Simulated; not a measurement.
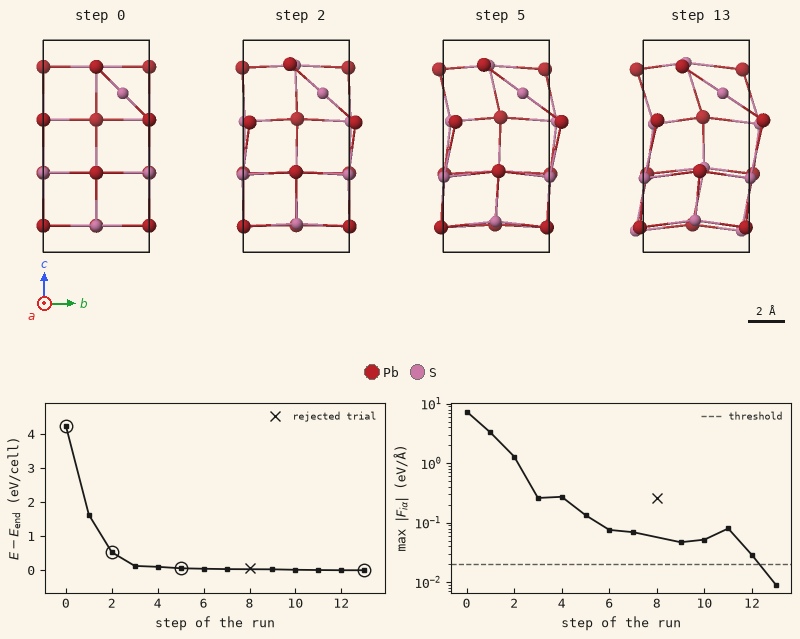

Frames of a relaxation of a defect cell of composition Pb₈S₇ (started half-way along a vacancy jump, in the symmetry of that start), marked on the history of the run. A ball-and-stick model of the cell of the calculation, seen along the a axis.

Method: DFT PBE+D3(BJ), scalar-relativistic, plane waves, PAW.

Input
```yaml
crystal:
  lattice:
    - [0.0, -5.9335688617, 0.0]
    - [5.9335688214, 0.0, 0.0]
    - [0.0, 0.0, 11.8682244643]
  atoms:
    - { symbol: Pb, position: [0.2500005062, 0.5, 0.1250004007] }
    - { symbol: Pb, position: [0.7500005062, 0.0, 0.1250004007] }
    - { symbol: Pb, position: [0.7499994938, 0.5, 0.8749995993] }
    - { symbol: Pb, position: [0.2499994938, 0.0, 0.8749995993] }
    - { symbol: Pb, position: [0.7500005062, 0.5, 0.3749995993] }
    - { symbol: Pb, position: [0.2500005062, 0.0, 0.3749995993] }
    - { symbol: Pb, position: [0.2499994938, 0.5, 0.6250004007] }
    - { symbol: Pb, position: [0.7499994938, 0.0, 0.6250004007] }
    - { symbol: S, position: [0.2499996626, 0.0, 0.6250288907] }
    - { symbol: S, position: [0.2500003374, 0.5, 0.3749711093] }
    - { symbol: S, position: [0.7500003374, 0.0, 0.3749711093] }
    - { symbol: S, position: [0.2499996626, 0.5, 0.8749711093] }
    - { symbol: S, position: [0.7499996626, -0.25, 0.75] }
    - { symbol: S, position: [0.7500003374, 0.5, 0.1250288907] }
    - { symbol: S, position: [0.2500003374, 0.0, 0.1250288907] }
basis:
  ecutwfc: 420
kpoints:
  mp_grid: { grid: [4, 4, 2] }
hamiltonian:
  xc: pbe
  dispersion: d3bj
scf:
  occupations: { method: gaussian, width: 0.05 }
output:
  forces: true
  stress: true
  eigenvalues: true
  write_density: true
  write_potential: true
  elf: true
  volumetric_format: npy
relax:
  adjacent_minimum: "off"
  f_tol: 0.02
  max_steps: 60
  escape_saddle: false
```

Command:
```bash
dft run input.yaml --threads 4 --pin off --max-ram 9216MiB --backend cpu --events-out ev --progress --plain --runs-dir out
```

**What happens along the run?**

The largest moves, 0.79 Å, are those of Pb3 and Pb8. Pb8 goes along +b. Largest moves by element: Pb 0.79 Å, S 0.63 Å. The cell stays as it was. Some distances before and after: Pb3–S13 2.098 → 2.725 Å, Pb3–S14 2.967 → 3.327 Å, Pb1–S10 2.967 → 3.249 Å, Pb1–S15 2.967 → 3.212 Å. Among the angles between lasting bonds that change: Pb1–S12–Pb4 90.0° → 105.5°, S14–Pb2–S14 180.0° → 164.6°, Pb5–S11–Pb5 180.0° → 164.6°. After 12 accepted moves (13 points after the start) the energy has fallen by 4.238 eV per cell of the calculation. The largest force component goes from 7.4 to 0.0091 eV/Å. The line search rejected the trial step at point 8 of the run, counted from 0. From step 0 to 2: Pb atoms move most (0.38 Å), energy −3.709 eV per cell of the calculation. From step 2 to 5: Pb and S atoms move most (0.34 Å), energy −0.471 eV per cell of the calculation. From step 5 to 13: S atoms move most (0.36 Å), energy −58.0 meV per cell of the calculation.

Limits of the set-up: the periodic images lie only 5.9 Å apart, so the values are limited by the cell's size.

The PBE+D3(BJ) relaxation behind this (15 atoms in its input) took 2.5 min of wall time on 4 threads (processor not recorded). The program was a development build.
